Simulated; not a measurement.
**ZrS2: geometry relaxation**

The run: geometry relaxation of ZrS2 (P-3m1, 3 atoms in the cell). Method and program: DFT LDA, scalar-relativistic, plane waves, PAW, no spin polarisation.

The structure derives from a Materials Project entry.

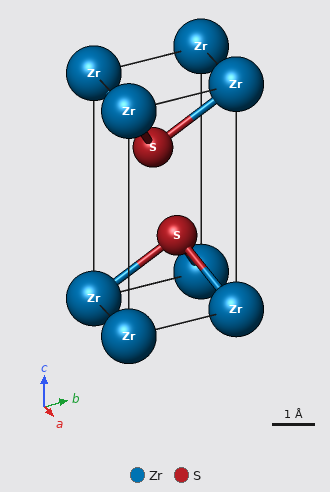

**Figure 1.** The input geometry (ball-and-stick view of the cell of the calculation, seen slightly off an axis). Near neighbours in the crystal (not all of them lie inside the picture): Zr has 6 S at 2.53 Å; S has 3 Zr at 2.53 Å.

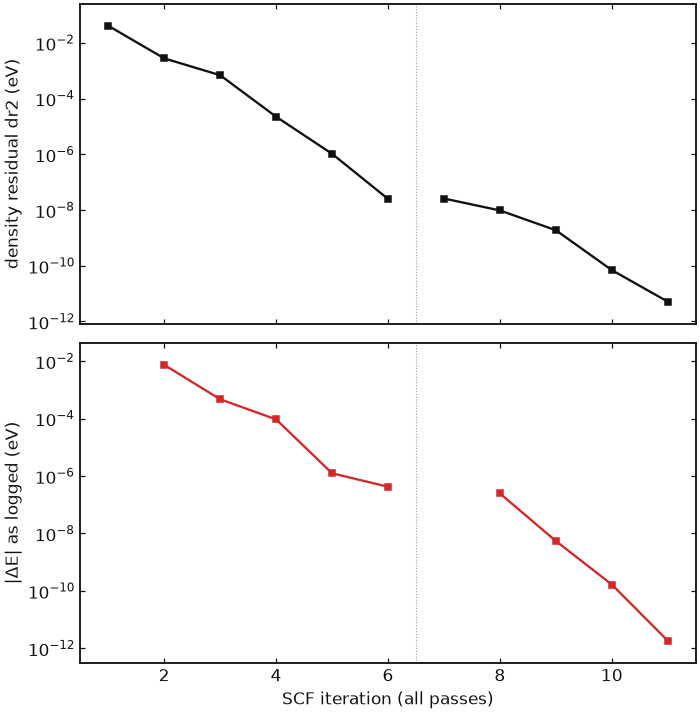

**Figure 2.** Convergence of the self-consistent field: density residual dr2 and size of the energy change against the SCF iteration. The dotted lines part the SCF passes of the relaxation: geometry steps, rejected trials and re-solves on a re-selected basis. The passes take 6 and 5 iterations.

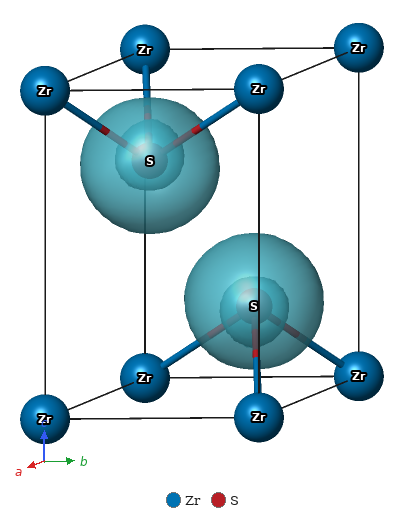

**Figure 3.** Isosurface of the ELF at 0.75 (cyan), seen slightly off an axis. Core shells and regions of very low density are left out. Sticks mark near contacts. The outline is the cell set on symmetry axes. Profiles from the grid: Zr–S (2.53 Å): the ELF is about 0.35 at the midpoint. In a PAW calculation such maps are meaningful between the atoms, not at the nuclei.

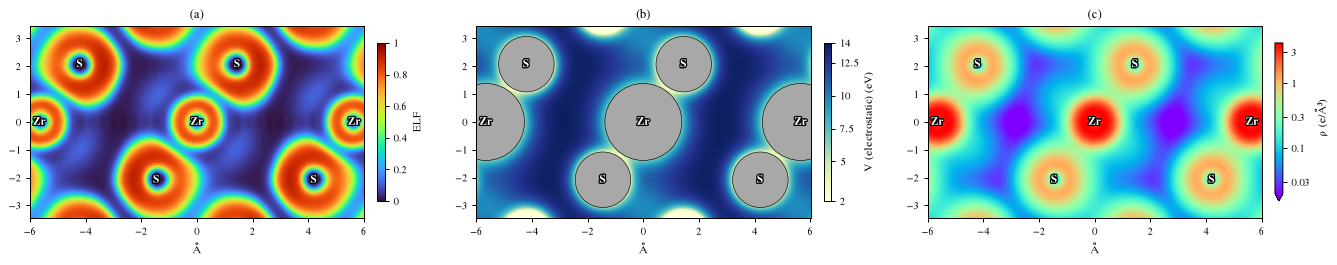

**Figure 4.** (a) ELF; (b) electrostatic potential energy of an electron; (c) valence pseudo-density on the (110) plane of the conventional cell. Grey discs, where drawn, cover atomic cores. The section cuts through Zr and S sites. Zr–S (2.53 Å): ρ is about 0.46 e/Å³ halfway; the ELF is about 0.35 at the midpoint. Away from the nuclei the density in this plane falls to 0.01 e/Å³ at its lowest. The strong features right at Zr lie inside the PAW spheres (semicore, d or f shells) and say nothing about bonding. Outside the cores the potential energy rises away from the atoms and is highest about 2.5 Å from the nearest atoms; outside the discs it spans about 12 eV, and its zero is arbitrary.

These pictures come from the run below.

The input
```yaml
crystal:
  lattice:
    - [3.5957583991, 0.0, 0.0]
    - [-1.7978791996, 3.1140181195, 0.0]
    - [0.0, 0.0, 5.654664823]
  atoms:
    - { symbol: Zr, position: [0.0, 0.0, 0.0] }
    - { symbol: S, position: [0.6666666667, 0.3333333333, 0.7433331408] }
    - { symbol: S, position: [0.3333333333, 0.6666666667, 0.2566668592] }
basis:
  ecutwfc: 420
kpoints:
  mp_grid: { grid: [12, 12, 6] }
hamiltonian:
  xc: lda
scf:
  occupations: { method: gaussian, width: 0.02 }
output:
  forces: true
  stress: true
  eigenvalues: true
  write_density: true
  write_potential: true
  elf: true
  volumetric_format: npy
relax:
  adjacent_minimum: "off"
  f_tol: 0.005
  max_steps: 80
  cell: { stress_tol: 0.05 }
```

Launched with:
```bash
dft run input.yaml --threads 2 --pin off --max-ram 5120MiB --backend cpu --events-out ev --progress --plain --runs-dir out
```

The program's output
```
Engine: dft, x86_64-unknown-linux-gnu
Pseudopotentials: kind: paw
Pseudopotential: Zr, paw, valence charge 12, recommended cutoff 420 eV (normal), Zr.paw
Pseudopotential: S, paw, valence charge 6, recommended cutoff 420 eV (normal), S.paw
Functional definition: SPW92
  exchange = slater_x
  correlation = pw_c
Crystal: 3 atoms, lattice volume = 63.317 Å³
Basis set: ecut = 420 eV, 1231 PW (Γ)
Bands: 16, of which v1, the nominal top of the filled ones, is band 12 counted from 1 (11 counted from 0)
Symmetry: 12 space group operations
Space group: P-3m1 (ITA 164), of the structure as read, at distance tolerance 4.0e-5 Å
k-points: 100 of 864
Non-local potential: Zr, projectors of the file, l = 0: 3, l = 1: 2, l = 2: 2, l = 3: 2
Non-local potential: S, projectors of the file, l = 0: 2, l = 1: 2, l = 2: 2
PAW form: soft (Blöchl's): semilocal exchange-correlation on the pseudo side does not see the compensation charge
PAW frozen core: Zr, regenerated for the run's functional, and the local potential with it (the file was generated under x = pbe(κ = 0.804, μ = 0.2195149727645171), c = pbe(β = 0.06672455060314922))
PAW frozen core: S, regenerated for the run's functional, and the local potential with it (the file was generated under x = pbe(κ = 0.804, μ = 0.2195149727645171), c = pbe(β = 0.06672455060314922))
PAW one-centre angular grid: Zr, 590 points (default); XC on 64 Gauss nodes
PAW one-centre angular grid: S, 110 points (default); XC on 64 Gauss nodes
Initial density: superposition of atomic densities (neutral atoms: chi_scale 0, normalization atom), corrected by the library's trained network
Initial wavefunctions: pseudopotential atomic-orbital guess
Functional: x = slater, c = lda
SCF iter   1: F=—  HF=-5821.284152 eV  |F-HF|=—  |Δ(HF+E_count)|=         —  Δρ=6.66e-3  dr2=4.09e-2  ethr=1.77e-3  ⟨swp⟩=6.0  Hψ=8939  notcnv=0
preconditioner: auto → Resta (q_TF=auto, 2.321 Å⁻¹)  ε∞=6.6  [insulator: Δε(μ)=0.390 eV  Ē_g=7.882 eV  σ=0.020 eV  W_gap=1.00  n_scr=22 (ndim 8)  ℏωp=18.7 eV  f_vac=0.007  D(μ)=0.00/eV (n_scr^D=0)  ε∞_Penn≈6.6]
SCF iter   2: F=—  HF=-5821.276752 eV  |F-HF|=—  |Δ(HF+E_count)|=   7.40e-3  Δρ=2.97e-3  dr2=2.77e-3  ethr=1.70e-4  ⟨swp⟩=2.0  Hψ=2790  notcnv=0
SCF iter   3: F=—  HF=-5821.276284 eV  |F-HF|=—  |Δ(HF+E_count)|=   4.68e-4  Δρ=1.31e-3  dr2=6.88e-4  ethr=1.15e-5  ⟨swp⟩=1.0  Hψ=1600  notcnv=0
SCF iter   4: F=—  HF=-5821.276191 eV  |F-HF|=—  |Δ(HF+E_count)|=   9.32e-5  Δρ=1.39e-4  dr2=2.23e-5  ethr=2.87e-6  ⟨swp⟩=1.6  Hψ=2012  notcnv=0
SCF iter   5: F=—  HF=-5821.276192 eV  |F-HF|=—  |Δ(HF+E_count)|=   1.24e-6  Δρ=3.71e-5  dr2=1.04e-6  ethr=9.30e-8  ⟨swp⟩=2.5  Hψ=2436  notcnv=0
SCF iter   6: F=-5821.276192 eV  HF=-5821.276192 eV  |F-HF|=5.62e-9  |Δ(HF+E_count)|=   4.20e-7  Δρ=5.40e-6  dr2=2.50e-8  ethr=4.17e-10  ⟨swp⟩=9.1  Hψ=10963  notcnv=0
SCF 1 converged in 6 iterations: F = -5821.276192 eV  dr2 = 2.50e-8
  greatest PAW one-centre occupation: 0.997 electrons in one spin orbital (limit 2), on the Zr atom at site 0 (counted from 0), in its partial waves of l = 0
relax step   1: F+E_penalty+E_count = -5821.27619243 eV  Δ(F+E_penalty+E_count) = +0.000e0 eV  max|allowed force component| = 2.250e-3 eV/Å  Δτ_max = 0.0000 Å  P = -0.018 GPa  Ω = 63.317 Å³  (6 SCF iters, dr2 threshold 1.00e-7 eV, accepted)
Initial density: handed on by an earlier stage of this run
Initial wavefunctions: pseudopotential atomic-orbital guess (no wavefunctions were taken with the density)
iter 1 solved again at ethr=1.58e-7 eV; its pass at ethr=3.10e-3 eV (dr2=3.80e-5 eV) is discarded
SCF iter   1: F=—  HF=-5821.276192 eV  |F-HF|=—  |Δ(HF+E_count)|=         —  Δρ=5.37e-6  dr2=2.58e-8  ethr=1.58e-7  ⟨swp⟩=3.0  Hψ=12868  notcnv=0
preconditioner: auto → Resta (q_TF=auto, 2.321 Å⁻¹)  ε∞=6.5  [insulator: Δε(μ)=0.470 eV  Ē_g=7.948 eV  σ=0.020 eV  W_gap=1.00  n_scr=22 (ndim 8)  ℏωp=18.7 eV  f_vac=0.004  D(μ)=0.00/eV (n_scr^D=0)  ε∞_Penn≈6.5]
SCF iter   2: F=—  HF=-5821.276192 eV  |F-HF|=—  |Δ(HF+E_count)|=   2.46e-7  Δρ=3.48e-6  dr2=9.66e-9  ethr=1.07e-10  ⟨swp⟩=2.4  Hψ=2723  notcnv=0
SCF iter   3: F=—  HF=-5821.276192 eV  |F-HF|=—  |Δ(HF+E_count)|=   5.41e-9  Δρ=1.08e-6  dr2=1.88e-9  ethr=4.03e-11  ⟨swp⟩=2.0  Hψ=2007  notcnv=0
SCF iter   4: F=—  HF=-5821.276192 eV  |F-HF|=—  |Δ(HF+E_count)|=  1.65e-10  Δρ=3.88e-7  dr2=6.98e-11  ethr=7.83e-12  ⟨swp⟩=2.3  Hψ=2079  notcnv=0
SCF iter   5: F=-5821.276192 eV  HF=-5821.276192 eV  |F-HF|=3.64e-12  |Δ(HF+E_count)|=  1.82e-12  Δρ=8.43e-8  dr2=5.14e-12  ethr=1.00e-12  ⟨swp⟩=5.9  Hψ=6848  notcnv=0
SCF 2 converged in 5 iterations: F = -5821.276192 eV  dr2 = 5.14e-12
relax step   2: F+E_penalty+E_count = -5821.27619243 eV  Δ(F+E_penalty+E_count) = -5.321e-9 eV  max|allowed force component| = 2.244e-3 eV/Å  Δτ_max = 0.0000 Å  P = -0.018 GPa  Ω = 63.317 Å³  stress off target by 2.56e-2 GPa  SCF on the basis re-selected at this cell (its energy is not comparable with the rows above)  (5 SCF iters)
basis re-selected at this cell: Δ(F+E_penalty+E_count) = -5.321e-9 eV, ΔP = -0.000 GPa vs the last step (what re-selecting the basis moved, of the pressure what is left beyond the Pulay correction that the steps carried, after the strain that the cell walked since its last selection, with what the two solves' SCF thresholds leave and, on support functions, any second-order correction that the steps lacked; it is no measure of the basis error at this ecutwfc). This SCF's stress stands 2.56e-2 GPa from its target on what of the cell is left free (relax.cell.stress_tol is 5.00e-2 GPa) and its largest allowed force component is 2.24e-3 eV/Å (relax.f_tol is 5.00e-3 eV/Å): within both
SCF converged after 5 iterations
Free energy (F): -5821.276192 eV
Harris-Foulkes:  -5821.276192 eV  (|F-HF|=3.64e-12)
Internal energy: -5821.276192 eV  (E = F + TS)
E sigma→0 (E₀):  -5821.276192 eV
Fermi energy:    8.287844 eV
--- Per-component energies (eV) ---
  E_band       = -146.827791
  E_kinetic    = 549.914089
  E_local      = -1205.545641  (includes V_loc(G=0)·N_el)
  E_nonlocal   = 141.060357
  E_hartree    = 414.811363
  E_xc         = -354.617781
  E_vxc        = -368.137413  (∫ρ·V_xc dr)
  E_paw        = -3986.196256  (= ΣΔE_a)
  E_vpaw       = -93.741999  (= ΣTr[D̂ρ^β])
  E_aug_tail   = 0.000025  (compensation charges beyond the density's cutoff)
  E_ewald      = -1381.379144
  E_core_change = 0.676796  (= ΣΔE_core)
  E_smearing   = -0.000000  (= −TS)
  E_closure    = 0.000000  (closes the sum)
  Σ components = -5821.276192   (vs F -5821.276192, Δ=0.00e0)
--- Forces (eV/Å), atoms counted from 1 ---
  atom   1  Zr     0.00000000     0.00000000     0.00000000
  atom   2  S     -0.00000000    -0.00000000    -0.00224440
  atom   3  S      0.00000000     0.00000000     0.00224440
  max |Σ_I F_I| component: 1.85e-17 eV/Å
--- Stress (GPa, compression-positive) ---
       -0.025572       0.000000      -0.000000
        0.000000      -0.025572       0.000000
       -0.000000       0.000000      -0.002529
  P = ⅓ Tr σ = -0.0179 GPa (-0.179 kbar)
--- Band table (eV; the first three rows and the last of 100) ---
  k-point 0: bands = ["-40.8480", "-19.0071", "-18.8274", "-18.8274", "-5.1310", "-3.3505", "2.9681", "4.9610", "4.9610", "7.8165", "7.8165", "8.0535", "9.3509", "9.3509", "10.0407", "12.7029"]
  k-point 1: bands = ["-40.8480", "-19.0075", "-18.8274", "-18.8274", "-5.0542", "-3.4856", "3.2248", "4.9769", "4.9769", "7.4858", "7.7572", "7.7572", "9.3361", "9.3361", "10.2554", "12.8454"]
  k-point 2: bands = ["-40.8480", "-19.0082", "-18.8274", "-18.8274", "-4.8531", "-3.7960", "3.8905", "5.0098", "5.0098", "6.4186", "7.6422", "7.6422", "9.3055", "9.3055", "10.4613", "13.1511"]
  k-point 99: bands = ["-40.8188", "-19.0573", "-19.0573", "-18.9217", "-3.6239", "-3.6239", "4.0435", "4.0435", "4.6934", "5.5455", "5.9795", "5.9795", "10.2072", "10.6270", "10.6270", "13.7362"]
--- Relaxed structure (1 steps of the walk, 1 accepted, 1 SCFs on fresh bases) ---
  F+E_penalty+E_count = -5821.27619243 eV   max|allowed force component| = 2.244e-3 eV/Å   (the final SCF, on the basis selected at the relaxed cell)
  cell:  # Å, volume = 63.3167 Å³
    - [3.5957583991046973, 2.8867484605435703e-11, 0.0]
    - [-1.7978791995773487, 3.114018119481498, 0.0]
    - [0.0, 0.0, 5.654664823]
  atoms:
    - { symbol: Zr, position: [0.0, 0.0, 0.0] }
    - { symbol: S, position: [0.6666666666666667, 0.3333333333333334, 0.7433331408] }
    - { symbol: S, position: [0.33333333333333337, 0.6666666666666667, 0.2566668592] }
```

Trajectory as extended XYZ (Å, eV, eV/Å), 2 frames, from step=1 to step=2
```
3
Lattice="3.5958 0.0000 0.0000 -1.7979 3.1140 0.0000 0.0000 0.0000 5.6547" Properties=species:S:1:pos:R:3:forces:R:3 step=1 energy=-5821.27619 pressure_GPa=-0.02
Zr    0.0000    0.0000    0.0000    0.0000   0.0000   0.0000
S     1.7979    1.0380    4.2033    0.0000   0.0000  -0.0022
S     0.0000    2.0760    1.4514    0.0000   0.0000   0.0022
3
Lattice="3.5958 0.0000 0.0000 -1.7979 3.1140 0.0000 0.0000 0.0000 5.6547" Properties=species:S:1:pos:R:3:forces:R:3 step=2 energy=-5821.27619 pressure_GPa=-0.02
Zr    0.0000    0.0000    0.0000    0.0000   0.0000   0.0000
S     1.7979    1.0380    4.2033    0.0000   0.0000  -0.0022
S     0.0000    2.0760    1.4514    0.0000   0.0000   0.0022
```

Summary

| quantity | value |
| --- | --- |
| outcome | converged |
| space group (tolerance 0.01 Å) | P-3m1 (164) |
| electrons treated | 24 |
| free energy | −5821.2762 eV |
| Fermi energy | 8.288 eV |
| gap on the k-point mesh | 0.47 eV |
| pressure | −0.02 GPa |
| final volume | 63.32 Å³ |
| largest force (length of the vector) at the end | 0.002 eV/Å |
| final cell | a = 3.596 Å, b = 3.596 Å, c = 5.655 Å, α = 90.00°, β = 90.00°, γ = 120.00° |
| hardware | 2 threads of Intel Xeon @ 2.50GHz (Skylake/Cascade Lake), 189 GiB of memory available, shared host |
| wall time | 17 s (CPU time 26 s) |
| peak memory | 0.43 GiB |
